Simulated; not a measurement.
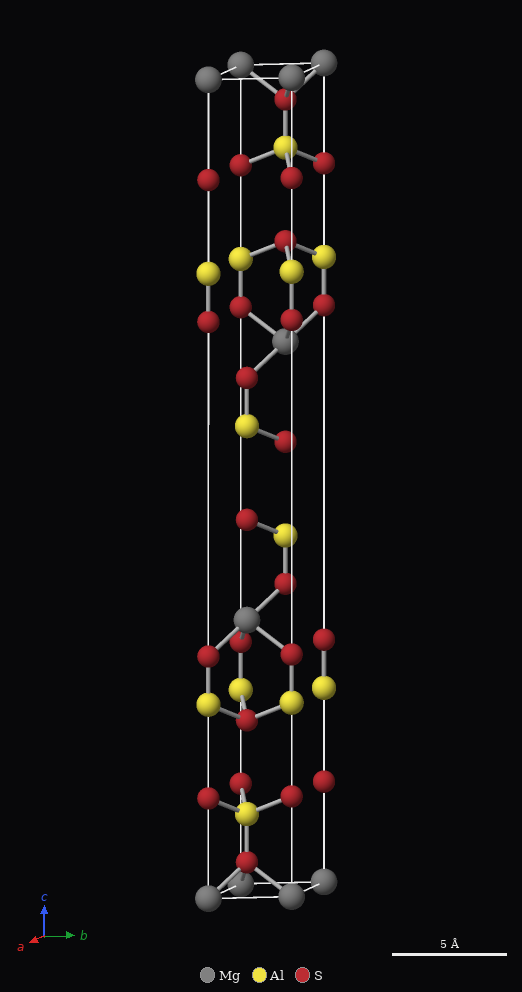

Ball-and-stick drawing of the structure, looking slightly off an axis. The outline marks the conventional unit cell.

MgAl₂S₄, space group R-3m (No. 166), a = 3.685 Å, b = 3.685 Å, c = 36.638 Å, α = 90.00°, β = 90.00°, γ = 120.00°. Source of the structure: a structure listed in the Materials Project. Earlier steps of the study, as a rule a relaxation of our own, may have changed the cell and positions, so they can lie some per cent off the listed ones. The program was used for an electronic-structure calculation on it.

This one geometry was computed with an electronic-structure code (DFT, plane waves, PAW) at four levels of theory: r2SCAN, PBE, HSE06 and PBE0.

Q: Which level gives the highest pressure at this volume, and what does that say about its equilibrium volume?

A: Highest: PBE (2.1 GPa), which points to the largest equilibrium volume. Lowest, with the smallest volume: r2SCAN (0.6 GPa), HSE06 (0.6 GPa) and PBE0 (0.5 GPa). Levels within 0.5 GPa of each other can't be told apart.

Q: How does the band gap change with the level of theory?

A: PBE: a gap of 2.04 eV, indirect; r2SCAN: a gap of 2.49 eV, indirect; HSE06: a gap of 2.99 eV, indirect; PBE0: a gap of 3.71 eV, indirect.

Q: Collect the results in a table.

A:
| level | cutoff (eV) | k-mesh of the run's cell | gap (eV) | pressure (GPa) |
| --- | --- | --- | --- | --- |
| r2SCAN | 500 | 8×8×8 | 2.49 | 0.6 |
| PBE | 420 | 8×8×8 | 2.04 | 2.1 |
| HSE06 | 420 | 4×4×4 | 2.99 | 0.6 |
| PBE0 | 420 | 4×4×4 | 3.71 | 0.5 |

Gaps are taken on the k-mesh, the band path or extra points of each run.

Wall times with 7 atoms in the input: PBE band structure, 5.8 s; r2SCAN single point, 10 s; PBE0 single point, 1.7 min; HSE06 single point, 1.9 min. They ran on 4 threads of Arm Neoverse V1. Launch command: `dft run input.yaml --threads 4 --pin off --max-ram 5529MiB --backend cpu --events-out ev --progress --plain --runs-dir out`. This isn't a like-for-like benchmark. The hosts were shared with other jobs. The program was a development build.
